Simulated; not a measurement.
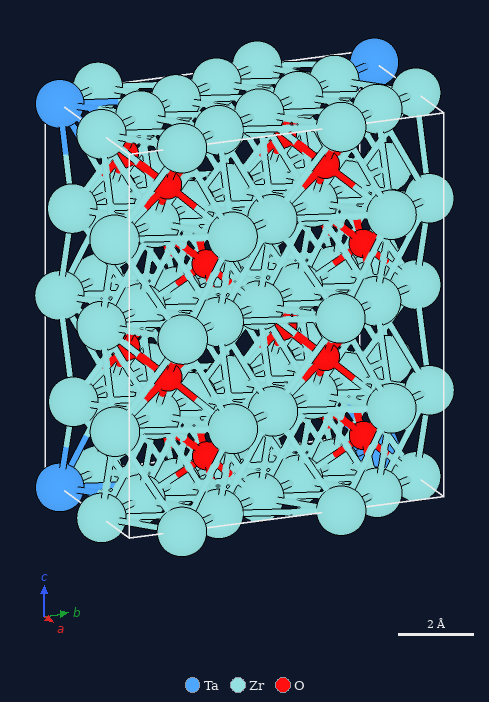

The input geometry (ball-and-stick view of the cell of the calculation, seen slightly off an axis). Near neighbours in the crystal (not all of them lie inside the picture): Ta has 2 O at 2.20 Å and 12 Zr at 3.11 to 3.30 Å; Zr has 2 O at 2.25 to 2.28 Å and 12 Zr at 3.14 to 3.34 Å; Zr has 2 O at 2.25 to 2.28 Å, 1 Ta at 3.11 to 3.30 Å and 11 Zr at 3.11 to 3.34 Å; O has 6 Zr at 2.25 to 2.28 Å; O has 1 Ta at 2.20 Å and 5 Zr at 2.25 to 2.28 Å.

## Zr47TaO16: single-point calculation (part 1 of 2)

- system: Zr47TaO16 (defect cell, 64 atoms in the cell)
- method: DFT PBE, scalar-relativistic, plane waves, PAW, spin-polarised

The structure derives from an entry of the Crystallography Open Database.

### The input
```yaml
crystal:
  lattice:
    - [11.2344, 0.0, 0.0]
    - [-5.6172, 9.729276, 0.0]
    - [0.0, 0.0, 10.37]
  atoms:
    - { symbol: Ta, position: [0.1733524239, -0.0001392786, -0.0001772527] }
    - { symbol: Zr, position: [0.1699199648, -8.61365e-05, 0.4998170185] }
    - { symbol: Zr, position: [0.1697950506, 0.4988026723, 0.0001569741] }
    - { symbol: Zr, position: [0.1698224701, 0.4999051774, 0.500384896] }
    - { symbol: Zr, position: [0.6697004003, -0.0001040835, -0.0001513533] }
    - { symbol: Zr, position: [0.6701513121, -8.67443e-05, 0.4998213662] }
    - { symbol: Zr, position: [0.6708508375, 0.5008948467, -0.0005328264] }
    - { symbol: Zr, position: [0.6698551363, 0.4999292068, 0.4992124187] }
    - { symbol: Zr, position: [0.1708990899, 0.1672193071, 0.2463403242] }
    - { symbol: Zr, position: [0.1685828243, 0.1671884291, 0.7513780722] }
    - { symbol: Zr, position: [0.1704755714, 0.6714266893, 0.2476450246] }
    - { symbol: Zr, position: [0.1693102044, 0.6677594132, 0.7482691675] }
    - { symbol: Zr, position: [0.6700599187, 0.1711559255, 0.2503165954] }
    - { symbol: Zr, position: [0.6693188383, 0.1702773145, 0.75047317] }
    - { symbol: Zr, position: [0.671048312, 0.6713391117, 0.2498388853] }
    - { symbol: Zr, position: [0.6714556771, 0.6708598748, 0.7504216373] }
    - { symbol: Zr, position: [0.0009640146, 0.1670889052, -0.0018475969] }
    - { symbol: Zr, position: [5.15866e-05, 0.1699536935, 0.4991029984] }
    - { symbol: Zr, position: [0.0020043856, 0.6729839875, -0.0011808082] }
    - { symbol: Zr, position: [-0.0001784777, 0.6710966742, 0.4999287824] }
    - { symbol: Zr, position: [0.4987242192, 0.1694528517, 0.0027926617] }
    - { symbol: Zr, position: [0.4994009963, 0.1701063038, 0.5002868587] }
    - { symbol: Zr, position: [0.5002326048, 0.6703101244, -0.0006432109] }
    - { symbol: Zr, position: [0.4995128967, 0.6699853656, 0.499232793] }
    - { symbol: Zr, position: [0.3296168623, 0.0013864256, 0.2479789648] }
    - { symbol: Zr, position: [0.3281009079, -0.0016043993, 0.7516901432] }
    - { symbol: Zr, position: [0.3295668138, 0.4995864003, 0.2497997019] }
    - { symbol: Zr, position: [0.329328108, 0.4980727121, 0.7505710221] }
    - { symbol: Zr, position: [0.8279535538, 0.0002714169, 0.249661146] }
    - { symbol: Zr, position: [0.8275284659, -0.0005483393, 0.7500052413] }
    - { symbol: Zr, position: [0.8311876514, 0.5017238281, 0.2490483033] }
    - { symbol: Zr, position: [0.8298939957, 0.5002011979, 0.7498147673] }
    - { symbol: Zr, position: [0.3289118436, 0.3267595281, 0.0008111555] }
    - { symbol: Zr, position: [0.3286046835, 0.328728097, 0.4997254846] }
    - { symbol: Zr, position: [0.3291127414, 0.8302723522, -0.0031483003] }
    - { symbol: Zr, position: [0.3291823781, 0.8297117483, 0.499363006] }
    - { symbol: Zr, position: [0.8298564723, 0.3294543038, 0.0002830312] }
    - { symbol: Zr, position: [0.8294457722, 0.3298014274, 0.5004295662] }
    - { symbol: Zr, position: [0.8337366187, 0.8326419357, 0.0014614144] }
    - { symbol: Zr, position: [0.8300130374, 0.8298543574, 0.5005350207] }
    - { symbol: Zr, position: [0.0005026747, 0.3289133101, 0.2491761824] }
    - { symbol: Zr, position: [-0.0004431626, 0.3284375171, 0.7498297526] }
    - { symbol: Zr, position: [0.001319729, 0.8326138513, 0.2482389845] }
    - { symbol: Zr, position: [0.0035238601, 0.8325472041, 0.7533154689] }
    - { symbol: Zr, position: [0.501503496, 0.332020641, 0.2513444467] }
    - { symbol: Zr, position: [0.4989314648, 0.3283322815, 0.7520417171] }
    - { symbol: Zr, position: [0.498950139, 0.8295124582, 0.2491534933] }
    - { symbol: Zr, position: [0.498765878, 0.8286065158, 0.7493297411] }
    - { symbol: O, position: [0.1661832676, 0.3319310143, 0.1244187038] }
    - { symbol: O, position: [0.1660500321, 0.3320691318, 0.6252926777] }
    - { symbol: O, position: [0.167613059, 0.8366444983, 0.1219751621] }
    - { symbol: O, position: [0.1664963011, 0.8330735382, 0.6254783497] }
    - { symbol: O, position: [0.6672156893, 0.334611919, 0.1249259058] }
    - { symbol: O, position: [0.6657859185, 0.3334972809, 0.6253827028] }
    - { symbol: O, position: [0.6662696478, 0.8333321037, 0.1238993726] }
    - { symbol: O, position: [0.6658705976, 0.8325744224, 0.6245975029] }
    - { symbol: O, position: [0.3333833758, 0.1667779984, 0.3741756044] }
    - { symbol: O, position: [0.3308292069, 0.1631197839, 0.8776745466] }
    - { symbol: O, position: [0.3322208626, 0.6663279168, 0.374258655] }
    - { symbol: O, position: [0.3324063549, 0.6651292185, 0.8747013986] }
    - { symbol: O, position: [0.8332114673, 0.1672376836, 0.3749993765] }
    - { symbol: O, position: [0.8327976785, 0.1664155725, 0.8757220104] }
    - { symbol: O, position: [0.8339597266, 0.6677504488, 0.3743571709] }
    - { symbol: O, position: [0.8340792051, 0.6677806146, 0.8752197916] }
magnetization:
  spin_polarized: true
basis:
  ecutwfc: 420
  fft_grid_basis: typed
kpoints:
  mp_grid: { grid: [3, 3, 1] }
hamiltonian:
  xc: pbe
  pseudopotentials: { kind: paw }
scf:
  occupations: { method: gaussian, width: 0.05 }
  n_extra_bands: 23
output:
  forces: true
  stress: false
  eigenvalues: true
  bader: false
  write_density: false
  volumetric_format: npy
  populations: true
  band_densities:
    - { e_range: [-0.25, 0.25] }
    - { e_range: [-1.2, 0.0] }
    - { e_range: [0.0, 1.2] }
  dos:
    e_range: [-30, 8]
    de: 0.02
    method: { smearing: { sigma: 0.03, scheme: gaussian } }
    projected: { site_lists: { O: [O], Ta: [Ta], Zr: [Zr] } }
checkpoint:
  read: start.run
  write: ck
  compress: false
  write_wavefunctions: false
  write_every: 100000
```

Machine: 8 threads of Arm Neoverse N1, 98 GiB of memory available, shared host.

Command:
```bash
dft run input.yaml --threads 8 --pin off --max-ram 16384MiB --backend cpu --events-out ev --progress --plain --runs-dir out
```

### The program's output
```
Warning: checkpoint.read: spin seed differs: saved 55b4eb9ebe12…, current ec00cef56297…; the loaded state replaces the seed-built initial guess (but the starting_ns of a DFT+U solve that opens without the state's occupation matrices), so the run may converge into the producing seed's basin, or, where the symmetry group that follows from this deck's starting moments and starting_ns does not hold the saved magnetisation, lose that magnetisation at its first build. Where atoms have moved since the state was saved, this difference can also decide whether moments are moved with them. A self-consistent run of this deck without the state starts from its starting moments and, under a DFT+U term, its starting_ns
scf.n_extra_bands = 23 over 337 filled bands (N_el = 673.0): the run solves 360 bands
Engine: dft, aarch64-unknown-linux-gnu
Pseudopotentials: kind: paw
Pseudopotential: Ta, paw, valence charge 13, recommended cutoff 420 eV (normal), Ta.paw
Pseudopotential: Zr, paw, valence charge 12, recommended cutoff 420 eV (normal), Zr.paw
Pseudopotential: O, paw, valence charge 6, recommended cutoff 420 eV (normal), O.paw
Functional definition: PBE
  parameter kappa = 0.804
  parameter beta = 0.06672455060314922
  exchange = pbe_x(kappa = kappa, mu = beta*pi^2/3)
  correlation = pbe_c(beta = beta)
Crystal: 64 atoms, lattice volume = 1133.468 Å³
Basis set: ecut = 420 eV, 22217 PW (Γ), exchange–correlation on 160×160×144 points (8 copies of the dense FFT grid, shifted against one another)
Bands: 360, of which v1, the nominal top of the filled ones, is band 337 counted from 1 (336 counted from 0)
Symmetry: 1 space group operations
Space group: P1 (ITA 1), of the structure as read, at distance tolerance 1.0e-4 Å
k-points: 5 of 9 (time reversal used)
Non-local potential: Ta, projectors of the file, l = 0: 3, l = 1: 2, l = 2: 2, l = 3: 1
Non-local potential: Zr, projectors of the file, l = 0: 3, l = 1: 2, l = 2: 2, l = 3: 2
Non-local potential: O, projectors of the file, l = 0: 2, l = 1: 2, l = 2: 1
PAW form: soft (Blöchl's): semilocal exchange-correlation on the pseudo side does not see the compensation charge
PAW one-centre angular grid: Ta, 590 points (default); XC on 64 Gauss nodes
PAW one-centre angular grid: Zr, 590 points (default); XC on 64 Gauss nodes
PAW one-centre angular grid: O, 110 points (default); XC on 64 Gauss nodes
Initial density: read from a saved state, or passed on in memory by an earlier SCF of this step, an earlier step, the calling program or the single point that the run made first
Stability of the state it starts from, as read at its close in the collinear treatment: not read negative (Ritz values of 1 − χ₀K, real part plus size of imaginary part, from 1.1 to 1.2, by its mixing steps under no symmetry); its run was given moments
Initial wavefunctions: pseudopotential atomic-orbital guess
Functional: x = pbe(κ = 0.804, μ = 0.2195149727645171), c = pbe(β = 0.06672455060314922)
iter 1 solved again at ethr=3.86e-7 eV; its pass at ethr=3.10e-3 eV (dr2=2.60e-3 eV) is discarded
SCF iter   1: F=—  HF=-215699.159817 eV  |F-HF|=—  |Δ(HF+E_count)|=         —  Δρ=8.66e-7 (↑8.66e-7 ↓8.63e-7)  dr2=3.39e-8  dr2_m=2.22e-10  M=-0.000 μB ∫|m|=0.000 μB  β_m=0.30  ethr=3.86e-7  ⟨swp⟩=3.0  Hψ=23272  notcnv=0
eigensolver tolerance schedule: the retry pair's looser diagonalisation over-reported the residual by 76794.39 of it (diagonalisation noise at an unbounded share of the residual, at the tolerance the schedule requests for it); recorded, not acted on — ethr = c·dr2/N_el stays at c = 1.0e-1
preconditioner: auto → Kerker (q_TF=auto, 2.501 Å⁻¹)  [metal: Δε(μ)=0.029 eV  Ē_g=4.006 eV  σ=0.050 eV  W_gap=0.31  n_scr=302 (ndim 8)  ℏωp=17.7 eV  f_vac=0.000  D(μ)=49.83/eV (n_scr^D=416)]
spin=Collinear: Kerker preconditioning applied to the charge; magnetization (m = ρ↑ − ρ↓) channel mixes plain (no charge-response kernel on spin).
SCF iter   2: F=—  HF=-215699.161506 eV  |F-HF|=—  |Δ(HF+E_count)|=   1.69e-3  Δρ=4.61e-7 (↑4.30e-7 ↓4.61e-7)  dr2=1.10e-8  dr2_m=1.68e-10  M=-0.000 μB ∫|m|=0.000 μB  β_m=0.33  ethr=5.03e-12  ⟨swp⟩=8.4  Hψ=15254  notcnv=0
SCF iter   3: F=-215699.161506 eV  HF=-215699.161506 eV  |F-HF|=1.75e-9  |Δ(HF+E_count)|=  2.91e-10  Δρ=3.42e-7 (↑3.26e-7 ↓3.42e-7)  dr2=5.19e-9  dr2_m=1.24e-10  M=-0.000 μB ∫|m|=0.000 μB  ethr=1.63e-12  ⟨swp⟩=1.0  Hψ=8556  notcnv=0
SCF 1 converged in 3 iterations: F = -215699.161506 eV  dr2 = 5.19e-9
  greatest PAW one-centre occupation: 0.999 electrons in one spin orbital (limit 2), on the Ta atom at site 0 (counted from 0), in its partial waves of l = 0
NSCF: frozen V_eff on 5 k-points
SCF converged after 3 iterations
Stability not told: the check came to no verdict; the value that it reports is 4.1e-1 (residual 2.8e-3): no lower mode is shown, and none is ruled out
Magnetization: -0.0001 μB (336.5000 up, 336.5000 down)
Absolute magnetization: 0.0002 μB (∫|ρ↑−ρ↓|, with the PAW one-centre terms)
Spin contamination: 0.0000 ħ² per cell (⟨S²⟩ above its minimum at these occupations)
Per-site moments (μB) at R_I (Å): [(-2.874395744071527e-6, 0.9086927392694681), (-3.1775279420790604e-6, 0.9352630116237806), (-2.815698510311393e-6, 0.9316076848361953), (-3.936303499701634e-6, 0.933729120557034), (-2.2964523094911496e-6, 0.9302546986095256), (-4.2435311408538355e-6, 0.9334148526782964), (-2.817574209647928e-6, 0.9315424339140079), (-3.9324293163675605e-6, 0.9337910316788077), (2.3110328358102982e-7, 0.9314248020765686), (3.023516765778195e-7, 0.9336623786298525), (-4.667903591004517e-7, 0.9345821855697447), (-5.166159390652087e-7, 0.934320928296714), (-5.275014879346016e-7, 0.9328271016083602), (-6.667902500239871e-7, 0.9333288178429111), (-9.051680939439357e-8, 0.9308643174003727), (-6.150895908758852e-7, 0.9294612949406854), (2.2855242908365698e-6, 0.9362828896870625), (-1.0499959617087247e-6, 0.9325397930779097), (2.5952799712555425e-6, 0.9271919295728219), (-4.430210208639044e-7, 0.9314769707478745), (2.525987765727941e-6, 0.9326562718357423), (-6.2238665863668e-7, 0.9329378326518439), (2.063886967990788e-6, 0.9302214995435667), (-5.486823954933541e-7, 0.9320714610045377), (1.5203172429564033e-7, 0.9294301106851337), (1.5272059900427183e-7, 0.9293330836142465), (-9.198363920740362e-7, 0.9333642468487426), (-8.840215518435444e-7, 0.9324352659824511), (-1.87043294513385e-6, 0.9316069011953186), (-1.8803581102425313e-6, 0.9315103614334729), (-8.780449823275109e-7, 0.9325115942508574), (-9.182606257979309e-7, 0.9332636737729924), (2.5767992039467133e-6, 0.9270059260884066), (-4.569699690849404e-7, 0.9316038940253734), (2.5139508932994275e-6, 0.9325116427249147), (-6.317690006653174e-7, 0.9330184294704591), (2.0576562920698388e-6, 0.9301862265590929), (-5.64394890085622e-7, 0.9321309565738649), (2.2759766812557886e-6, 0.9362291014848397), (-1.0667858209159777e-6, 0.9325915515356847), (-6.674512308829556e-7, 0.9293906774794111), (-1.2916903703140492e-7, 0.930805241553009), (2.649980255476188e-7, 0.9335687126611616), (2.0440888609724766e-7, 0.9314463895426628), (-5.642320694192407e-7, 0.9342689701945767), (-5.087849921860205e-7, 0.9346147847729893), (-7.323118395487654e-7, 0.9332535285183199), (-5.664555530081749e-7, 0.9329898331150057), (-1.5835888128554473e-8, 0.9293906774794111), (1.5914728692119721e-7, 0.930805241553009), (-1.261748471313348e-7, 0.9086927392694681), (1.4548895650030089e-8, 0.9303424415464601), (1.7303023925601295e-8, 0.9322639761393364), (2.729375545143875e-7, 0.9329378326518439), (9.16254351724887e-8, 0.9302214995435667), (3.2403174403020895e-7, 0.9315103614334729), (1.509465762008102e-8, 0.9304777480724152), (-1.2767713865887552e-7, 0.9087677872448685), (2.728991850861656e-7, 0.9330184294704591), (2.0076868173750915e-8, 0.9322748204790337), (3.237303983816765e-7, 0.9316069011953186), (9.013525095411227e-8, 0.9301862265590929), (1.5959250350244757e-7, 0.9308643174003727), (-1.6823246826732754e-8, 0.9294612949406854)]
Free energy (F): -215699.161506 eV
Harris-Foulkes:  -215699.161506 eV  (|F-HF|=1.75e-9)
Internal energy: -215699.099225 eV  (E = F + TS)
E sigma→0 (E₀):  -215699.130366 eV
Entropy (-TS):   -0.062281 eV (-0.973 meV/atom)
Fermi energy:    14.925319 eV
--- Per-component energies (eV) ---
  E_band       = -3951.147019
  E_kinetic    = 18887.545710
  E_local      = -34788.907682  (includes V_loc(G=0)·N_el)
  E_nonlocal   = 4524.935140
  E_hartree    = 11303.858609
  E_xc         = -9027.328476
  E_vxc        = -10726.819437  (∫ρ·V_xc dr)
  E_paw        = -149760.521151  (= ΣΔE_a)
  E_vpaw       = -4455.659670  (= ΣTr[D̂ρ^β])
  E_aug_tail   = 0.040264  (compensation charges beyond the density's cutoff)
  E_ewald      = -56838.721639
  E_smearing   = -0.062281  (= −TS)
  E_closure    = -0.000000  (closes the sum)
  Σ components = -215699.161506   (vs F -215699.161506, Δ=0.00e0)
--- Forces (eV/Å), atoms counted from 1 ---
  atom   1  Ta     0.01379258     0.00154900    -0.00141008
  atom   2  Zr     0.00514650    -0.00003962     0.00108361
  atom   3  Zr    -0.00601822    -0.00052159     0.00413126
  atom   4  Zr     0.00045469    -0.00181599     0.00003942
  atom   5  Zr     0.01013526    -0.00098733    -0.00284053
  atom   6  Zr    -0.00201795    -0.00141839     0.00051294
  atom   7  Zr    -0.00628883     0.00387593    -0.00547890
  atom   8  Zr     0.00073207    -0.00194296     0.00512893
  atom   9  Zr     0.00355626     0.00750432     0.00175974
  atom  10  Zr     0.00204452     0.00338215    -0.00544122
  atom  11  Zr     0.00928427    -0.01078127     0.00633809
  atom  12  Zr    -0.00138701     0.00245920     0.00134557
  atom  13  Zr     0.00183024     0.00013144     0.00261003
  atom  14  Zr    -0.00153031    -0.00151062    -0.00626150
  atom  15  Zr     0.00008277    -0.00087581     0.00780447
  atom  16  Zr     0.00204984     0.00022365     0.00558477
  atom  17  Zr    -0.00108949    -0.00638384    -0.00781167
  atom  18  Zr    -0.00162113     0.00397253    -0.00167477
  atom  19  Zr     0.00415218    -0.01202069    -0.00232809
  atom  20  Zr    -0.00208081    -0.00146537     0.01800772
  atom  21  Zr    -0.01803856     0.00279903    -0.02657891
  atom  22  Zr     0.00604870     0.00748158     0.00371955
  atom  23  Zr     0.00321683    -0.00244217    -0.00631090
  atom  24  Zr     0.00956440    -0.00018383     0.01013206
  atom  25  Zr    -0.00766724    -0.00712773    -0.03280890
  atom  26  Zr    -0.00740226     0.00709027     0.03150242
  atom  27  Zr    -0.00093998    -0.01294493    -0.00489180
  atom  28  Zr     0.00282731     0.00394547     0.01207129
  atom  29  Zr     0.00593572    -0.00464481    -0.00135699
  atom  30  Zr     0.00554818     0.00844258     0.00048516
  atom  31  Zr     0.00234647    -0.00501390    -0.01099324
  atom  32  Zr    -0.00354629     0.01228624     0.00584560
  atom  33  Zr     0.00235211     0.01259567     0.00510171
  atom  34  Zr     0.00101735     0.00053921    -0.01979939
  atom  35  Zr    -0.01733253    -0.00174467     0.02762262
  atom  36  Zr     0.00863960    -0.00717425    -0.00404143
  atom  37  Zr    -0.00116863     0.00219096     0.00656529
  atom  38  Zr     0.00736422     0.00173263    -0.01411368
  atom  39  Zr    -0.00319985     0.00633364     0.01069904
  atom  40  Zr    -0.00197512    -0.00410046     0.00060521
  atom  41  Zr     0.00154930    -0.00229009    -0.00136089
  atom  42  Zr     0.00277418     0.00013453    -0.01282402
  atom  43  Zr     0.00105046    -0.00440016     0.00850510
  atom  44  Zr     0.00475248    -0.00571206    -0.00386108
  atom  45  Zr    -0.00543011    -0.00184875     0.00231393
  atom  46  Zr     0.00887050     0.01285319    -0.01346561
  atom  47  Zr    -0.00232527    -0.00001996     0.00879100
  atom  48  Zr     0.00163077     0.00140848    -0.00360938
  atom  49  O     -0.00323600    -0.00719895    -0.00346904
  atom  50  O      0.00762169     0.00127051    -0.00112260
  atom  51  O     -0.02262991    -0.02990836     0.01677578
  atom  52  O      0.00171209     0.00079413     0.00064535
```

The run behind this (64 atoms in its input, 3 SCF iterations) took 47 min of wall time on 8 threads of Arm Neoverse N1. The machine was shared, and the program was a development build.
